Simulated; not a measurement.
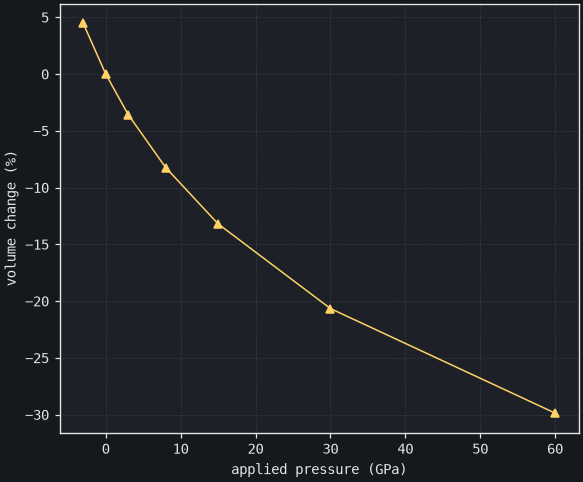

The plot gives the computed volume change against applied pressure for Al, space group Fm-3m (No. 225).

Structure:
```cif
data_structure
_symmetry_space_group_name_H-M 'P 1'
_symmetry_Int_Tables_number 1
_cell_length_a 2.8578
_cell_length_b 2.8578
_cell_length_c 2.8578
_cell_angle_alpha 60.000
_cell_angle_beta 60.000
_cell_angle_gamma 60.000
_cell_volume 16.50
loop_
_atom_site_label
_atom_site_type_symbol
_atom_site_fract_x
_atom_site_fract_y
_atom_site_fract_z
_atom_site_occupancy
Al1 Al 0.00000 0.00000 0.00000 1
```

Method: volume, enthalpy and cell of a crystal along a series of hydrostatic pressures at zero temperature, keeping its symmetry; changes are against the given cell; the k mesh follows the cell and the gap; plane waves with PAW datasets, Γ-centred k mesh; energies extrapolated to zero smearing. Level: PBE, no spin polarisation.

| setting | value |
| --- | --- |
| wave cutoff | 420 eV |
| occupations | Gaussian |
| k mesh at zero pressure | 18×18×18 |
| smearing width at zero pressure | 0.1 eV |

From this curve and the settings, what does the calculation give for the change of a and enthalpy change at the same points?

The change of a falls from 1.47 % at applied pressure −3 GPa to −11.15 % at 60 GPa. The enthalpy change rises from −0.32 eV/atom at applied pressure −3 GPa to 5.00 eV/atom at 60 GPa.

```json
{"applied pressure (GPa)": "-3", "change of a (%)": "1.47", "enthalpy change (eV/atom)": "-0.32"}
{"applied pressure (GPa)": "0", "change of a (%)": "0.00", "enthalpy change (eV/atom)": "0.00"}
{"applied pressure (GPa)": "3", "change of a (%)": "-1.21", "enthalpy change (eV/atom)": "0.30"}
{"applied pressure (GPa)": "8", "change of a (%)": "-2.82", "enthalpy change (eV/atom)": "0.79"}
{"applied pressure (GPa)": "15", "change of a (%)": "-4.61", "enthalpy change (eV/atom)": "1.43"}
{"applied pressure (GPa)": "30", "change of a (%)": "-7.42", "enthalpy change (eV/atom)": "2.71"}
{"applied pressure (GPa)": "60", "change of a (%)": "-11.15", "enthalpy change (eV/atom)": "5.00"}
```

Run times: 7 timed runs behind this took 1.4 to 3.3 s of wall time each (median 2.9 s), on 1 to 4 threads of Arm Neoverse V1 or Intel Xeon 6975P-C (Granite Rapids). Of these: PBE cell relaxation, 1.4 s on 4 threads. Launch command of the longest: `dft run input.yaml --threads 1 --pin off --max-ram 2560MiB --backend cpu --events-out ev --progress --plain --runs-dir out`. The hosts were shared, and the program was a development build.
